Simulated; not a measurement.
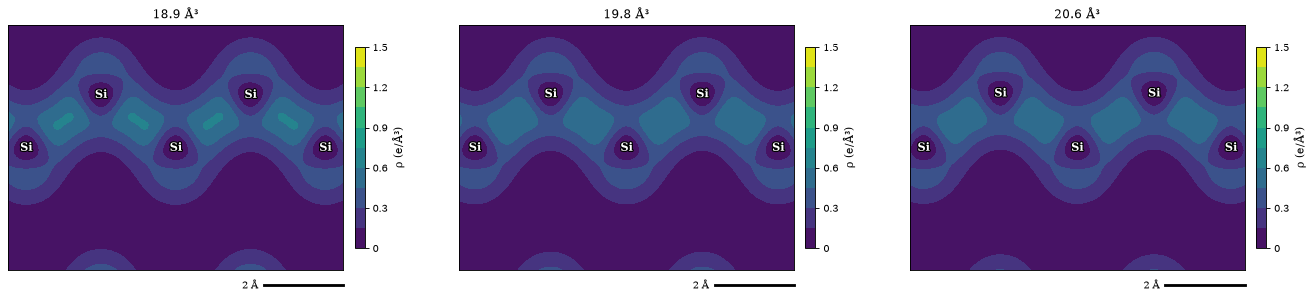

Si. The valence charge density (pseudo) of cells scaled evenly to different volumes (given per atom above each panel), on the (11̄0) plane of each (indices in the axes of the cell below), at one length scale and on one colour scale.

A structure from a database of computed crystals, not necessarily the ambient phase.

Computed with Kohn-Sham DFT of a periodic cell, revPBE with D3(BJ), built-in PAW.

Core electrons are frozen (PAW), and the valence fields are smoothed inside the atomic spheres.

The largest cell:

```
Si
1.0
     0.00000    2.73988    2.73988
     2.73988    0.00000    2.73988
     2.73988    2.73988    0.00000
Si
2
Direct
  0.50000 0.50000 0.50000
  0.75000 0.75000 0.75000
```

| volume (Å³/atom) | Si–Si contact in the plane (Å) | ρ at its midpoint (e/Å³) | pressure (GPa) | gap on the mesh (eV) | 
| --- | --- | --- | --- | --- |
| 18.95 | 2.309 | 0.607 | 3.6 | 0.55 | 
| 19.76 | 2.341 | 0.582 | −0.6 | 0.63 | 
| 20.16 | 2.357 | ? | ? | ? | 
| 20.57 | 2.373 | 0.559 | −3.9 | 0.70 | 

What values belong in the row with question marks?

Over the known rows ln ρ falls by 1.29 per Å of Si–Si distance (a least-squares line), which gives 0.570 e/Å³ at 2.357 Å; the calculation gives 0.571 e/Å³. For the pressure, a straight line in volume between the neighbouring rows gives −2.2 GPa; the calculation gives −2.4. For the gap on the mesh, a straight line in volume between the neighbouring rows gives 0.66 eV; the calculation gives 0.67.

Cost: 4 timed runs behind this (revPBE+D3(BJ) single point; inputs of 2 atoms) took 0.59 to 0.61 s of wall time each, on 2 threads of Arm Neoverse V1. Launch command: `dft run input.yaml --threads 2 --pin off --max-ram 5120MiB --backend cpu --events-out ev --progress --plain --runs-dir out`. The hosts were shared with other jobs. The program was a development build.
